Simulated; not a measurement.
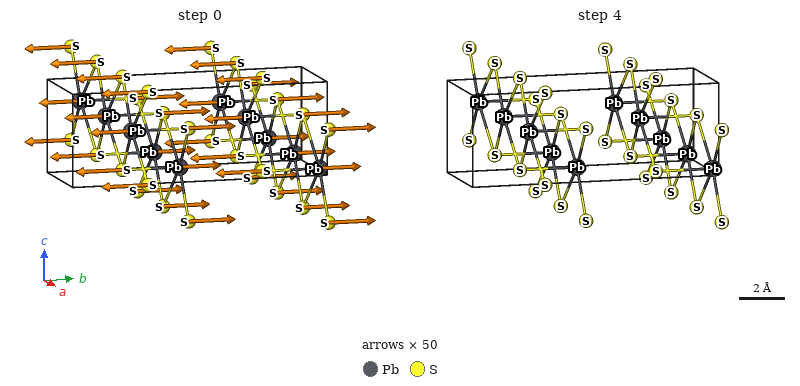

The structure of a crystal of PbS (set up in Cmcm) before (left) and after (right) a relaxation, at one scale. The orange arrows give the displacements (the part carried along by the change of the cell is left out), 50 times their true length.

Style: ball-and-stick. Shown: the conventional cell (2 times the calculation's cell), repeated 2 × 1 × 1 with one cell outlined, slightly off an axis. Lengths and directions refer to the drawn axes.

The run lets cell and atoms move.

Theory: Kohn-Sham DFT of a periodic cell, PBEsol, built-in PAW.

Input file:
```yaml
crystal:
  lattice:
    - [2.079952695, -5.991296865, 0.0]
    - [2.079952695, 5.991296865, 0.0]
    - [0.0, 0.0, 4.27932094]
  atoms:
    - { symbol: Pb, position: [0.13056335, 0.86943665, 0.25] }
    - { symbol: Pb, position: [0.86943665, 0.13056335, 0.75] }
    - { symbol: S, position: [0.35479709, 0.64520291, 0.25] }
    - { symbol: S, position: [0.64520291, 0.35479709, 0.75] }
hamiltonian:
  xc: pbesol
  pseudopotentials: { kind: paw }
kpoints:
  mp_grid: { grid: [7, 7, 6] }
scf:
  occupations: { method: fermi_dirac, width: 0.05 }
output:
  forces: true
  stress: true
  eigenvalues: true
relax:
  f_tol: 0.01
  max_steps: 40
  cell: { stress_tol: 0.05 }
```

Run as
```bash
dft run input.yaml --threads 2 --pin off --max-ram 5632MiB --backend cpu --events-out ev --progress --plain --runs-dir out
```

**Describe what moved and what it gained.**

The largest moves relative to the cell, 0.045 Å, are those of S atoms. Largest moves by element: S 0.045 Å, Pb 0.040 Å. The volume changes by −5.6 %, with a 4.160 → 4.102 Å (−1.4 %), b 11.983 → 11.609 Å (−3.1 %), c 4.279 → 4.230 Å (−1.1 %). Some distances before and after: Pb–S 2.989 → 2.951 Å. The space group stays Cmcm (No. 63). After 3 accepted moves (4 points after the start) the energy has fallen by 8.8 meV per atom. The largest force component goes from 0.034 to 0.0057 eV/Å. Pressure: −1.87 GPa at the start and 0.00 GPa at the end. At 1 point the geometry stayed and the basis and grid were re-selected for the new cell (energy shift of 0.1 meV per atom at most each time). The run took 29 s on 2 threads of Intel(R) Xeon(R) Processor @ 2.70GHz (shared host), peak memory 0.51 GiB.
